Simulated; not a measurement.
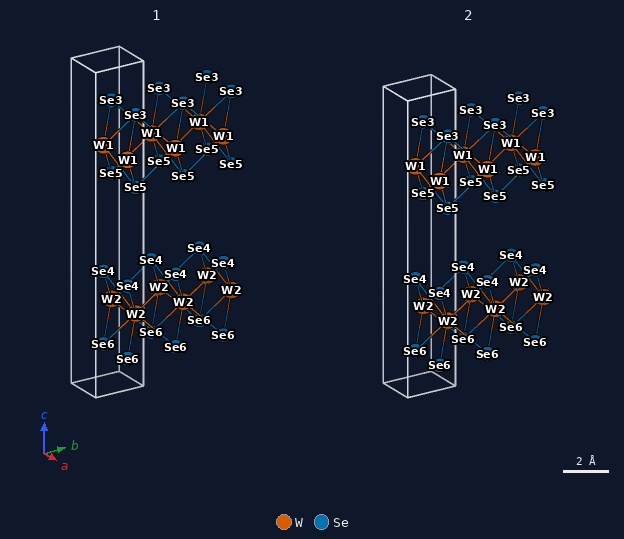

Two geometries of solid WSe₂ (set up in P6_3/mmc), drawn at one scale. One is the start of a relaxation, the other its converged end. A ball-and-stick model of the cell of the calculation, repeated 2 × 3 × 1 with one cell outlined, seen slightly off an axis.

All numbers below come from DFT PBE, scalar-relativistic, plane waves, PAW. Settings: plane-wave cutoff 420 eV; k-point mesh 12 × 12 × 2; occupations gaussian; smearing width 0.02 eV; no spin polarisation; cell and atoms relaxed; force threshold 0.005 eV/Å; at most 80 steps.

Which one is relaxed?

Structure 1 is the relaxed one. Over 7 accepted moves (8 points after the start) the energy falls by 4.8 meV per atom. Largest force component: 0.26 eV/Å at the start, 0.0012 eV/Å at the end. Pressure: 1.61 GPa at the start and 0.01 GPa at the end. At 1 point the geometry stayed and the basis and grid were re-selected for the new cell (energy shift of 0.4 meV per atom at most each time). The largest moves relative to the cell, 0.14 Å, are those of Se3, Se4, Se5 and Se6. Se6 goes along +c. W stays in place. The drawn cell changes as follows: a = b 3.320 → 3.321 Å (0.0 %), c 13.737 → 15.044 Å (+9.5 %); the volume changes by +9.6 %. Among the contacts that change: W1–Se3 2.537 → 2.548 Å. The space group stays P6_3/mmc (No. 194).

Limits of the set-up: without a dispersion correction the spacing of layers or molecules that only dispersion holds together is unreliable.

A run of the PBE cell relaxation behind this (6 atoms in its input) took 85 s on 2 threads of Arm Neoverse V1, with a peak memory of 0.57 GiB. The command was `dft run input.yaml --threads 2 --pin off --max-ram 5120MiB --backend cpu --events-out ev --progress --plain --runs-dir out`. The host was shared with other jobs. The program was a development build.
